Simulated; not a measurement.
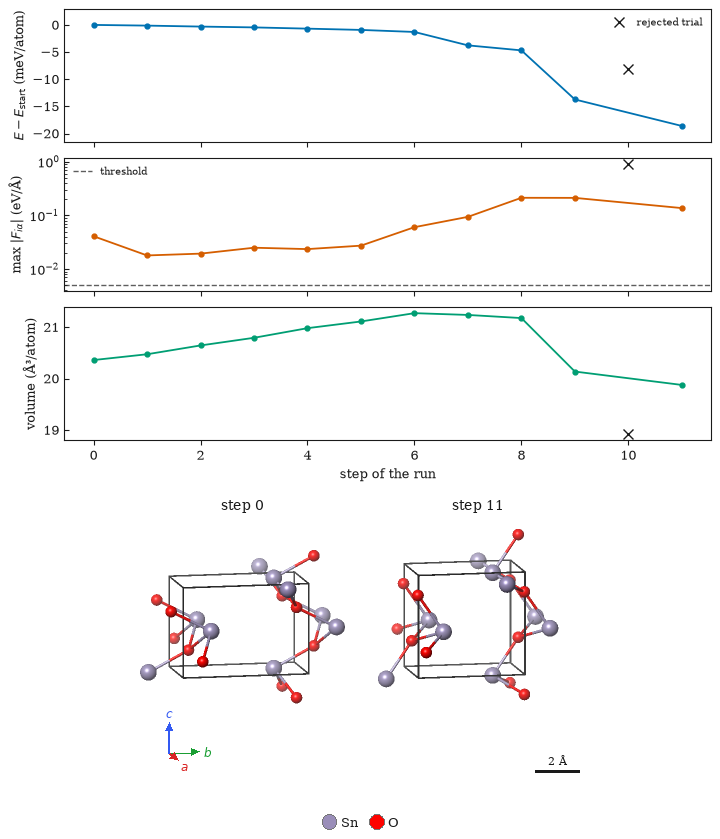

First and last geometry of a relaxation of a crystal of SnO (set up in Pmn2_1), with the history of the run. Style: ball-and-stick. Shown: the cell of the calculation, slightly off an axis.

All numbers below come from DFT r2SCAN, scalar-relativistic, plane waves, PAW. Set-up: plane-wave cutoff 500 eV; k-point mesh 8 × 6 × 6; occupations gaussian; smearing width 0.02 eV; no spin polarisation; cell and atoms relaxed; force threshold 0.005 eV/Å; at most 80 steps.

What do the curves and the structures tell?

The run was cut off at its time limit before the relaxation converged, so the last structure is only a point on the way. The largest moves relative to the cell, 0.56 Å, are those of O atoms. By element the largest moves are O 0.56 Å, Sn 0.32 Å. The drawn cell changes as follows: a 3.306 → 3.340 Å (+1.0 %), b 5.870 → 4.984 Å (−15.1 %), c 4.196 → 4.776 Å (+13.8 %); the volume changes by −2.4 %. Near-neighbour distances that change, for instance: O–Sn 2.113 → 2.107 Å. The space group stays Pmn2_1 (No. 31). After 10 accepted moves (11 points after the start) the energy has fallen by 18.6 meV per atom. Largest force component: 0.041 eV/Å at the start, 0.14 eV/Å at the end. Pressure: −0.01 GPa at the start and −0.56 GPa at the end. The line search rejected the trial step at point 10 of the run, counted from 0. The run took 9.2 min on 1 thread of Arm Neoverse V1, on a shared host, peak memory 0.57 GiB.

| step | E − E(0), meV/atom | largest force component, eV/Å | pressure, GPa | volume, Å³/atom | note |
| --- | --- | --- | --- | --- | --- |
| 0 | 0.00 | 0.0409 | -0.01 | 20.359 |  |
| 1 | -0.13 | 0.0179 | 0.00 | 20.472 |  |
| 2 | -0.31 | 0.0194 | -0.07 | 20.643 |  |
| 3 | -0.46 | 0.0250 | -0.02 | 20.792 |  |
| 4 | -0.69 | 0.0236 | -0.05 | 20.979 |  |
| 5 | -0.92 | 0.0273 | 0.03 | 21.109 |  |
| 6 | -1.30 | 0.0603 | -0.14 | 21.271 |  |
| 7 | -3.77 | 0.0939 | 0.01 | 21.236 |  |
| 8 | -4.69 | 0.2126 | -1.44 | 21.175 |  |
| 9 | -13.73 | 0.2119 | -1.39 | 20.136 |  |
| 10 | -8.14 | 0.9065 | 3.88 | 18.914 | rejected |
| 11 | -18.61 | 0.1367 | -0.56 | 19.876 |  |

Limits of the set-up: without a dispersion correction the spacing of layers or molecules that only dispersion holds together is unreliable.
